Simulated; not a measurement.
Input file:

```
crystal:
  lattice:
    - [3.6014526702, -0.0720290534, 0.0]
    - [-0.0720290534, 3.6014526702, 0.0]
    - [0.0, 0.0, 5.2281148382]
  atoms:
    - { symbol: Zr, position: [0.0, 0.0, 0.0] }
    - { symbol: Zr, position: [0.5, 0.5, 0.5] }
    - { symbol: O, position: [0.0, 0.5, 0.1967750457] }
    - { symbol: O, position: [0.0, 0.5, 0.6967750457] }
    - { symbol: O, position: [0.5, 0.0, 0.3032249543] }
    - { symbol: O, position: [0.5, 0.0, 0.8032249543] }
basis:
  ecutwfc: 500
kpoints:
  mp_grid: { grid: [6, 6, 6] }
hamiltonian:
  xc: r2scan
scf:
  occupations: { method: gaussian, width: 0.05 }
output:
  forces: true
  stress: true
  eigenvalues: true
  write_density: true
  write_potential: true
  elf: true
  volumetric_format: npy
```

Run with:

```sh
dft run input.yaml --threads 1 --pin off --max-ram 2560MiB --backend cpu --events-out ev --progress --plain --runs-dir out
```

Below, planes, directions and counts refer to the conventional cell (a = 4.99 Å, b = 5.20 Å, c = 5.23 Å, α = 90.00°, β = 90.00°, γ = 90.00°).

Space group Ccce; changed on purpose from its base cell (strain -0.0400 x Voigt [0, 0, 0, 0, 0, 1], atoms carried along).

These are results of an electronic-structure code, DFT r2SCAN, scalar-relativistic, plane waves, PAW, not measurements.

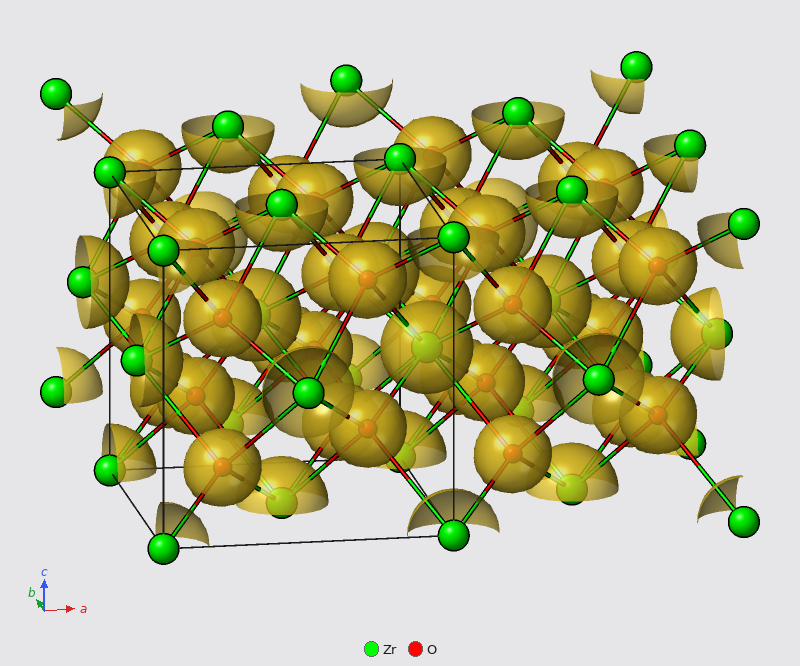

ZrO2. Isosurface of the valence electron density at 1.5 e/Å³ (yellow), seen slightly off an axis. Sticks mark near contacts.

> How is the density connected at this value?

At this value the density breaks into separate islands; it holds about 60 % of the electrons treated as valence (semicore included). It bridges none of the near contacts. It is pinched off along the sampled Zr–O (2.07 Å) and Zr–O (2.40 Å) contacts. On the grid the lowest density along these lines, outside the cores, is 0.71 e/Å³ (Zr–O, 2.07 Å) and 0.31 e/Å³ (Zr–O, 2.40 Å).

The r2SCAN single point behind this (6 atoms in its input) needed 35 s of wall time on one thread of Intel Xeon at 2.5 GHz (Skylake/Cascade Lake), with a peak memory of 0.53 GiB. The host was shared, and the program was a development build.
